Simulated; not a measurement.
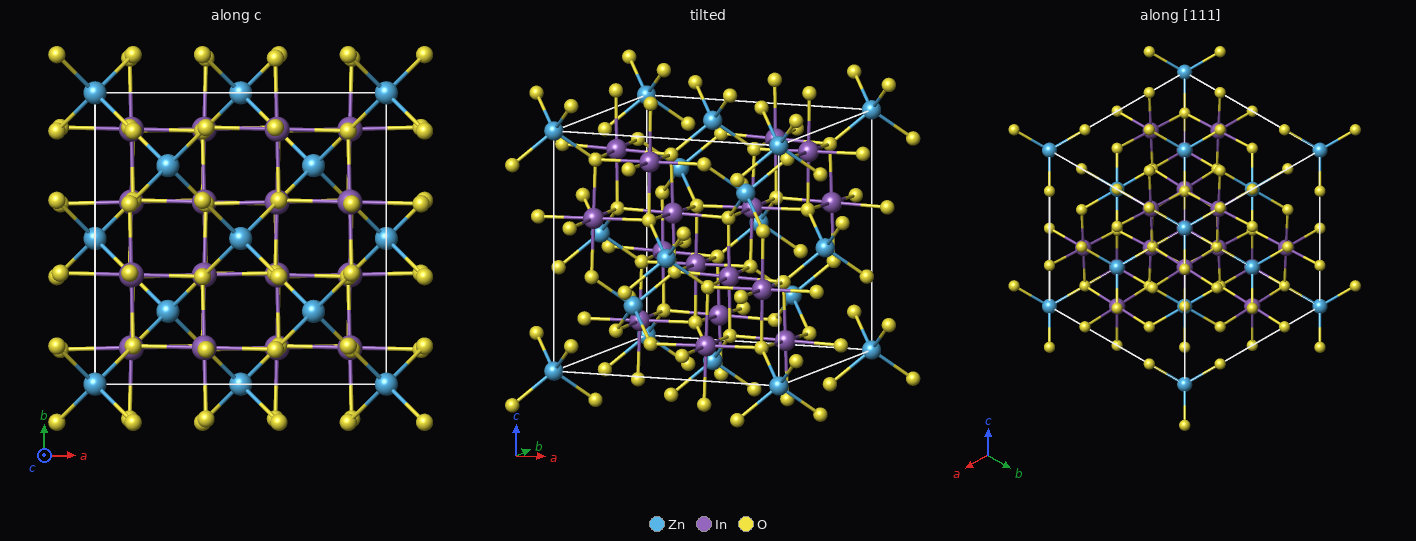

This ball-and-stick model is shown along the c axis, slightly off an axis and along [111]. The parallelepiped is the conventional unit cell. Some atoms of the next cells are drawn as well.

The composition is ZnIn2O4.

**Which known structure type is this?**

Spinel.

**What does the coordination shell of In look like?**

Each In has six O in an octahedral arrangement.

**What does the coordination shell of O look like?**

Each O has three In and one Zn.

**What is the topology of the bonding, in broad terms?**

The bonds build a three-dimensional framework.

The model was built from a structure listed in the Materials Project. Earlier steps of the study, as a rule a relaxation of our own, may have changed the cell and positions, so they can lie some per cent off the listed ones. It was the input of a calculation with the program.

The run behind this (14 atoms in its input, 2 SCF iterations) took 27 s of wall time on 4 threads of Intel Xeon at 2.5 GHz (Skylake/Cascade Lake), with a peak memory of 1.2 GiB. The host was shared with other jobs. The program was a development build.
